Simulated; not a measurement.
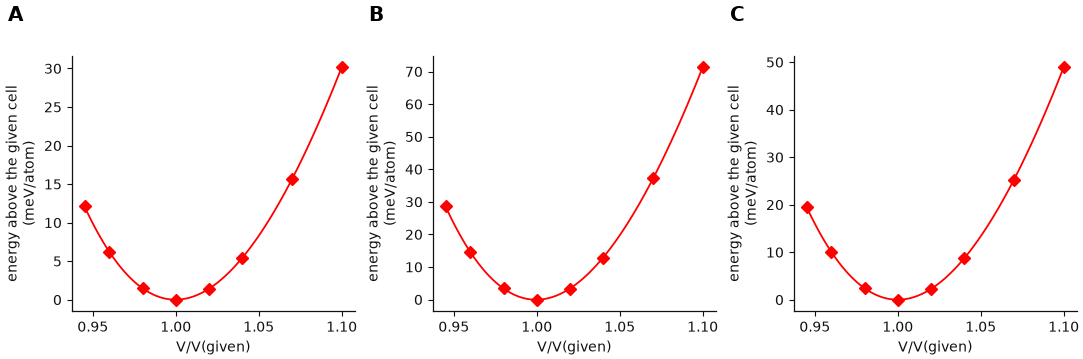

Each panel shows the energy above the given cell against V/V(given) for one of these solids: BaGe₃, Pm-3m (No. 221), 24.9 Å³/atom; LaSi₂Ru₃, P6_3/mcm (No. 193), 16.8 Å³/atom; LaTe, Fm-3m (No. 225), 34.1 Å³/atom.

Calculation: plane-wave density functional theory, PAW datasets, Gaussian smearing 0.05 eV: equation of state, the given cell scaled in volume with shape and atoms relaxed at each volume (as far as symmetry leaves them free); third-order Birch-Murnaghan fit. Level: PBE, no spin polarisation.

Question: Match the panels to the solids.

Answer: A is BaGe₃ (energy above the given cell from 0.00 meV/atom to 30.16 meV/atom, V0 24.88 Å³/atom, B0 46.5 GPa); B is LaSi₂Ru₃ (energy above the given cell from 0.00 meV/atom to 71.24 meV/atom, V0 16.76 Å³/atom, B0 164 GPa); C is LaTe (energy above the given cell from 0.00 meV/atom to 48.93 meV/atom, V0 34.13 Å³/atom, B0 54.8 GPa).

Time and hardware: 24 of the runs behind this (inputs of 2 to 12 atoms) needed 2.4 s to 1.7 min of wall time each (median 3.7 s), on 2 to 4 threads of various AMD EPYC and Arm Neoverse processors. The hosts were shared with other jobs. The program was a development build.
